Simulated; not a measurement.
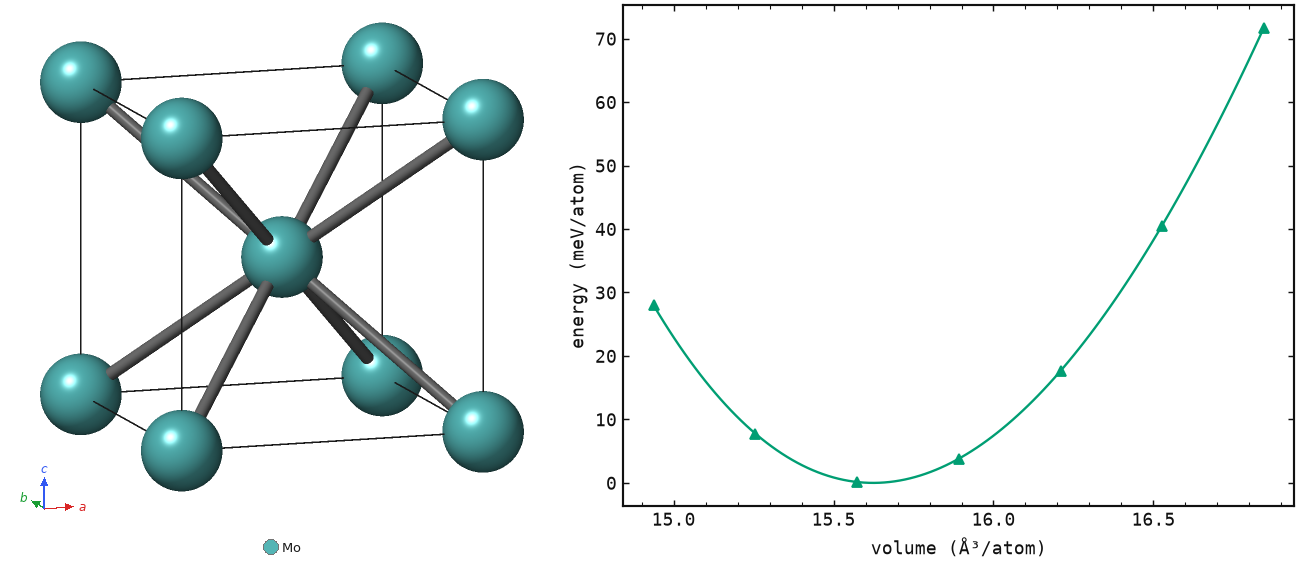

The figure shows the energy against volume for Mo, space group Im-3m (No. 229). The conventional cell is drawn beside the plot.

Structure:
```yaml
crystal:
  lattice:
    - [-1.58381, 1.58381, 1.58381]
    - [1.58381, -1.58381, 1.58381]
    - [1.58381, 1.58381, -1.58381]
  atoms:
    - { symbol: Mo, position: [0.00000, 0.00000, 0.00000] }
```

Calculation: plane-wave DFT, no spin polarisation; energies at scaled volumes of the given cell, shape and fractions fixed, counted from the fit's minimum, third-order Birch-Murnaghan fit. Level: r2SCAN.

| setting | value |
| --- | --- |
| k mesh | 12×12×12 |
| occupations | Fermi–Dirac |
| smearing width | 0.05 eV |
| potentials | built-in PAW |
| wave cutoff | 500 eV |
| density cutoff | 2000 eV |

This calculation gives: equilibrium volume 15.62 Å³/atom and bulk modulus 275 GPa.

Now the level changes from r2SCAN to PBEsol. The second calculation uses wave cutoff 420.0 eV. Predict the effect.

The equilibrium volume falls from 15.62 to 15.32 Å³/atom (−1.9 %) and the bulk modulus rises from 275 to 283 GPa (+2.9 %).

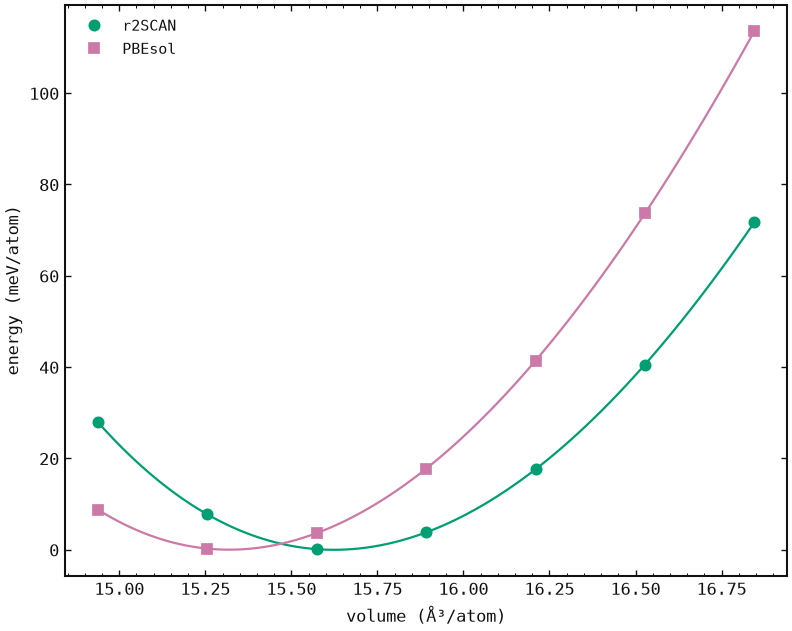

The two results together.

V0 and the bulk modulus come from third-order Birch–Murnaghan fits.

Wall time of the runs: PBEsol single point (7 runs), 0.68 to 0.86 s each; r2SCAN single point (7 runs), 0.98 to 1.4 s each; PBEsol equation of state, 5.7 s; r2SCAN equation of state, 7.7 s. They ran on 2 threads of Arm Neoverse V1 or Arm Neoverse V2. The times give a sense of scale, and aren't a controlled comparison. The hosts were shared with other jobs. The program was a development build.
